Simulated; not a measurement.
# Geometry relaxation, with input and output: Al (part 2 of 2)

Al (slab, 3 atoms in the cell); DFT, LDA, plane waves, PAW, PAW set soft_1, no spin polarisation; cutoff 420 eV, 10×10×1 k-mesh, Gaussian smearing of 0.1 eV. The structure derives from an entry of the Crystallography Open Database. The input holds or restrains some coordinates.

Log, continued
```
SCF iter   1: F=—  HF=-1537.508383 eV  |F-HF|=—  |Δ(HF+E_count)|=         —  Δρ=3.48e-4  dr2=1.46e-3  ethr=1.68e-4  p=-0.000 e·Å  D=-9.76e-6 V/Å  ΔV_dip=0.00 eV  dr2_dipole=4.24e-4  V_vac-E_F(+/−)=4.56/4.56 eV  ⟨swp⟩=2.4  Hψ=507  notcnv=0  defer=4
efield: sawtooth ramp at fractional position 0.9800 (handed on by an earlier solve), width 0.0400; the density the first Hamiltonian is built on has a dipole p = -0.000 e·Å; the dipole correction subtracts the counter field D = -9.76e-6 V/Å, which shifts the + side's vacuum level by +0.00 eV against the − side's; the planar-averaged density in the ramp window peaks in size at 1.1e-6 e/Å³
preconditioner: auto → LDOS  [insulator: Δε(μ)=0.106 eV  Ē_g=6.885 eV  σ=0.100 eV  W_gap=0.52  n_scr=8 (ndim 8)  ℏωp=9.3 eV  f_vac=0.492  D(μ)=1.32/eV (n_scr^D=6)  ε∞_Penn≈2.8  β→1.0]
SCF iter   2: F=—  HF=-1537.508401 eV  |F-HF|=—  |Δ(HF+E_count)|=   1.72e-5  Δρ=2.99e-4  dr2=2.23e-3  ethr=1.62e-5  p=0.003 e·Å  D=3.99e-3 V/Å  ΔV_dip=-0.07 eV  dr2_dipole=1.34e-3  V_vac-E_F(+/−)=4.52/4.60 eV  ⟨swp⟩=2.1  Hψ=288  notcnv=0  defer=4
SCF iter   3: F=—  HF=-1537.508284 eV  |F-HF|=—  |Δ(HF+E_count)|=   1.17e-4  Δρ=1.83e-4  dr2=1.21e-3  ethr=1.62e-5  p=-0.002 e·Å  D=-3.06e-3 V/Å  ΔV_dip=0.06 eV  dr2_dipole=7.61e-4  V_vac-E_F(+/−)=4.60/4.54 eV  ⟨swp⟩=1.7  Hψ=156  notcnv=0  defer=4
SCF iter   4: F=—  HF=-1537.508210 eV  |F-HF|=—  |Δ(HF+E_count)|=   7.33e-5  Δρ=9.01e-5  dr2=2.48e-4  ethr=1.35e-5  p=-0.001 e·Å  D=-1.31e-3 V/Å  ΔV_dip=0.02 eV  dr2_dipole=1.43e-4  V_vac-E_F(+/−)=4.59/4.56 eV  ⟨swp⟩=1.0  Hψ=131  notcnv=0  defer=4
SCF iter   5: F=—  HF=-1537.508189 eV  |F-HF|=—  |Δ(HF+E_count)|=   2.11e-5  Δρ=2.42e-5  dr2=1.21e-5  ethr=2.75e-6  p=-0.000 e·Å  D=-3.02e-4 V/Å  ΔV_dip=0.01 eV  dr2_dipole=6.87e-6  V_vac-E_F(+/−)=4.57/4.57 eV  ⟨swp⟩=1.1  Hψ=132  notcnv=0  defer=4
SCF iter   6: F=—  HF=-1537.508188 eV  |F-HF|=—  |Δ(HF+E_count)|=   1.08e-6  Δρ=5.11e-6  dr2=8.11e-8  ethr=1.11e-9  p=0.000 e·Å  D=1.30e-5 V/Å  ΔV_dip=-0.00 eV  dr2_dipole=3.24e-9  V_vac-E_F(+/−)=4.57/4.57 eV  ⟨swp⟩=7.7  Hψ=902  notcnv=0
SCF iter   7: F=-1537.508188 eV  HF=-1537.508188 eV  |F-HF|=4.96e-9  |Δ(HF+E_count)|=   2.33e-8  Δρ=1.84e-6  dr2=8.52e-9  ethr=9.02e-10  p=0.000 e·Å  D=2.19e-6 V/Å  ΔV_dip=-0.00 eV  dr2_dipole=1.53e-11  V_vac-E_F(+/−)=4.57/4.57 eV  ⟨swp⟩=3.8  Hψ=514  notcnv=0
SCF 4 converged in 7 iterations: F = -1537.508188 eV  dr2 = 8.52e-9
  greatest PAW one-centre occupation: 0.494 electrons in one spin orbital (limit 2), on the Al atom at site 2 (counted from 0), in its partial waves of l = 0
relax step   4: F+E_penalty+E_count = -1537.50818818 eV  Δ(F+E_penalty+E_count) = -2.696e-4 eV  max|allowed force component| = 2.952e-3 eV/Å  Δτ_max = 0.0146 Å  (7 SCF iters, accepted)
```

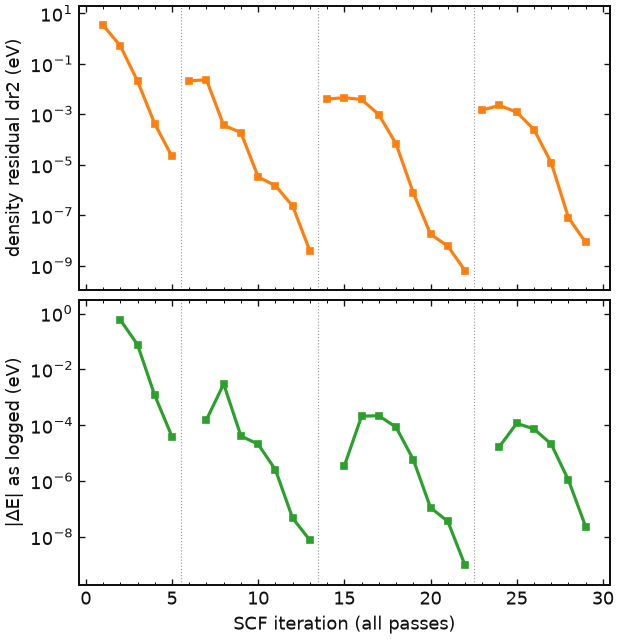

*Convergence of the self-consistent field: density residual dr2 and size of the energy change against the SCF iteration. The dotted lines part the SCF passes of the relaxation: geometry steps, rejected trials and re-solves on a re-selected basis.*

The passes take 5, 8, 9 and 7 iterations.

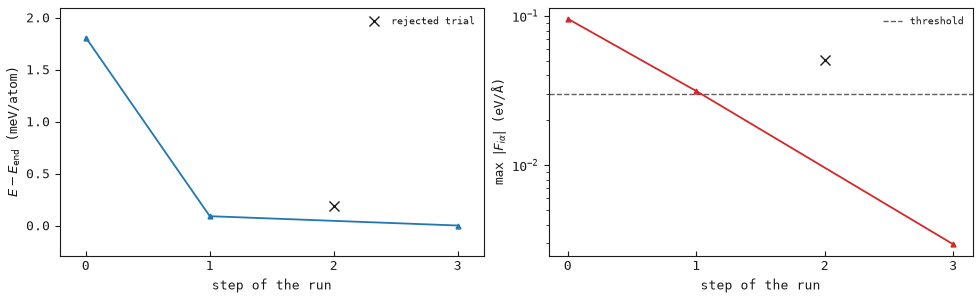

*Progress of the restrained relaxation, step by step (the first geometry is step 0 here and step 1 in the log).*

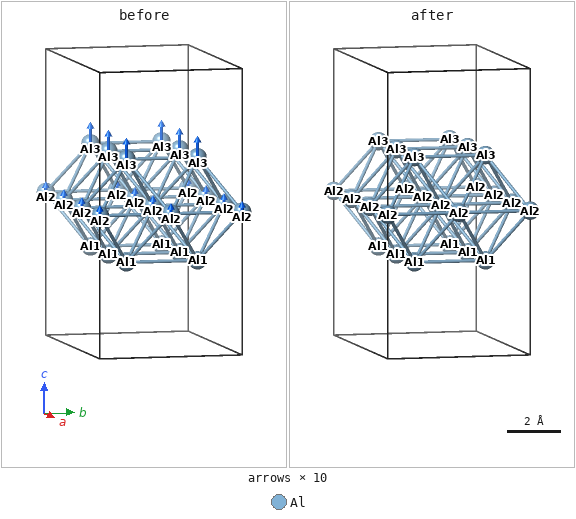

*Before (left) and after (right) the restrained relaxation, at one scale (ball-and-stick view of the 3 × 2 repeat of the cell, with the vacuum cut short, seen slightly off an axis). The blue arrows give the displacements, magnified 10 times.*

The atom that moves furthest is Al3 (0.084 Å). The cell doesn't change. Among the contacts that change: Al1–Al2 2.817 → 2.847 Å. After 3 geometry steps the energy has fallen by 1.8 meV per atom. Largest force component: 0.096 eV/Å at the start, 0.003 eV/Å at the end. The line search rejected the trial step at point 2 (counted from 0) and went back. (Atoms are counted from 1 in the order of the input.)

```
SCF converged after 7 iterations
Free energy (F): -1537.508188 eV
Harris-Foulkes:  -1537.508188 eV  (|F-HF|=4.96e-9)
Internal energy: -1537.501535 eV  (E = F + TS)
E sigma→0 (E₀):  -1537.504862 eV
Entropy (-TS):   -0.006653 eV (-2.218 meV/atom)
Fermi energy:    -0.268394 eV
Dipole field:    D = -0.000004 V/Å  (p = -0.000003 e·Å, saw-weighted, corrected)
Work function:   Φ+ = 4.5681 eV   Φ− = 4.5680 eV
Levels:          The Fermi level and band energies are counted from a zero that moves with the ramp; work functions are not
--- Per-component energies (eV) ---
  E_band       = -37.623136
  E_kinetic    = 63.848568
  E_local      = -1176.700901  (includes V_loc(G=0)·N_el)
  E_nonlocal   = 32.654192
  E_hartree    = 569.575502
  E_xc         = -109.638370
  E_vxc        = -85.123426  (∫ρ·V_xc dr)
  E_paw        = -1335.546488  (= ΣΔE_a)
  E_vpaw       = -11.453520  (= ΣTr[D̂ρ^β])
  E_aug_tail   = -0.000013  (compensation charges beyond the density's cutoff)
  E_efield     = 0.000000  (sawtooth field / dipole correction)
  E_vefield    = 0.000002  (∫n·V_field dr)
  E_ewald      = 418.138825
  E_core_change = 0.167150  (= ΣΔE_core)
  E_smearing   = -0.006653  (= −TS)
  E_closure    = 0.000000  (closes the sum)
  Σ components = -1537.508188   (vs F -1537.508188, Δ=0.00e0)
--- Forces (eV/Å), atoms counted from 1 ---
  atom   1  Al    -0.00000000     0.00000000    -0.00368903
  atom   2  Al     0.00000000     0.00000000     0.00010961
  atom   3  Al     0.00000000     0.00000000     0.00295234
  max |Σ_I F_I| component: 6.27e-4 eV/Å
--- Band table (eV; the first three rows and the last of 15) ---
  k-point 0: bands = ["-10.5505", "-8.3407", "-5.0056", "-1.9990", "1.7949", "3.7798", "4.3296", "4.5595", "5.7843"]
  k-point 1: bands = ["-10.1810", "-7.9753", "-4.6425", "-1.6545", "1.9274", "2.3296", "4.0914", "4.2096", "4.7022"]
  k-point 2: bands = ["-9.4450", "-7.2475", "-3.9209", "-0.9746", "-0.5807", "1.5445", "2.8719", "4.7949", "4.8932"]
  k-point 14: bands = ["-3.4097", "-2.2191", "-1.3000", "-0.7896", "-0.1778", "0.4238", "1.4036", "1.8679", "2.5101"]
--- Relaxed structure (4 steps of the walk, 3 accepted, 0 SCFs on fresh bases) ---
  F+E_penalty+E_count = -1537.50818818 eV   max|allowed force component| = 2.952e-3 eV/Å
  atoms:
    - { symbol: Al, position: [0.49999999999999994, 0.49999999999999994, 0.3892326369] }
    - { symbol: Al, position: [2.881791546644244e-18, -4.785451501578836e-34, 0.5023234915610904] }
    - { symbol: Al, position: [0.49999999999999994, 0.49999999999999994, 0.6154221218406551] }
```

Trajectory as extended XYZ (Å, eV, eV/Å), 4 frames, from step=1 to step=4
```
3
Lattice="2.8172 0.0000 0.0000 0.0000 2.8172 0.0000 0.0000 0.0000 17.9841" Properties=species:S:1:pos:R:3:forces:R:3 step=1 energy=-1537.50276
Al    1.4086    1.4086    7.0000    0.0000   0.0000  -0.0961
Al    0.0000    0.0000    8.9921    0.0000   0.0000   0.0001
Al    1.4086    1.4086   10.9841    0.0000   0.0000   0.0960
3
Lattice="2.8172 0.0000 0.0000 0.0000 2.8172 0.0000 0.0000 0.0000 17.9841" Properties=species:S:1:pos:R:3:forces:R:3 step=2 energy=-1537.50792
Al    1.4086    1.4086    7.0000    0.0000   0.0000  -0.0351
Al    0.0000    0.0000    9.0260    0.0000   0.0000   0.0030
Al    1.4086    1.4086   11.0532    0.0000   0.0000   0.0315
3
Lattice="2.8172 0.0000 0.0000 0.0000 2.8172 0.0000 0.0000 0.0000 17.9841" Properties=species:S:1:pos:R:3:forces:R:3 step=3 energy=-1537.50762 accepted=F
Al    1.4086    1.4086    7.0000    0.0000   0.0000   0.0523
Al    0.0000    0.0000    9.0462    0.0000   0.0000  -0.0022
Al    1.4086    1.4086   11.0915    0.0000   0.0000  -0.0506
3
Lattice="2.8172 0.0000 0.0000 0.0000 2.8172 0.0000 0.0000 0.0000 17.9841" Properties=species:S:1:pos:R:3:forces:R:3 step=4 energy=-1537.50819
Al    1.4086    1.4086    7.0000    0.0000   0.0000  -0.0037
Al    0.0000    0.0000    9.0338    0.0000   0.0000   0.0001
Al    1.4086    1.4086   11.0678    0.0000   0.0000   0.0030
```

The run was set up as follows.

Input
```yaml
crystal:
  lattice:
    - [2.817186551, 0.0, 0.0]
    - [0.0, 2.817186551, 0.0]
    - [0.0, 0.0, 17.9841034282]
  atoms:
    - { symbol: Al, position: [0.5, 0.5, 0.3892326369] }
    - { symbol: Al, position: [0.0, 0.0, 0.5] }
    - { symbol: Al, position: [0.5, 0.5, 0.6107673631] }
kpoints:
  mp_grid: { grid: [10, 10, 1], shift: [0.5, 0.5, 0.0] }
hamiltonian:
  xc: lda
  pseudopotentials: { kind: paw, paw: { folder: soft_1 } }
scf:
  occupations: { method: gaussian, width: 0.1 }
output:
  forces: true
  eigenvalues: true
relax:
  adjacent_minimum: "off"
  f_tol: 0.03
  max_steps: 50
  constraints: [{ sites: [0] }]
efield:
  axis: 3
  dipole_correction: true
  ramp_width: 0.04
```

Command:
```bash
dft run input.yaml --threads 1 --pin off --max-ram 3072MiB --backend cpu --events-out ev --progress --plain --runs-dir out
```

Results in brief

| quantity | value |
| --- | --- |
| outcome | converged under the restraints of the input |
| electrons treated | 9 |
| free energy | −1537.5082 eV |
| Fermi energy | −0.268 eV |
| gap on the k-point mesh | none (metallic) |
| final volume | 142.73 Å³ |
| largest force (length of the vector) at the end, held atoms and coordinates included | 0.004 eV/Å |
| hardware | 1 thread of Arm Neoverse V2, 24 GiB of memory available, shared host |
| wall time | 9.9 s |
| peak memory | 0.31 GiB |

Settings noted for this run: kpoints.mp_grid.shift set to [0.5, 0.5, 0.0]; basis.ecutwfc removed. Warnings of the run: the PAW datasets were made with another functional.
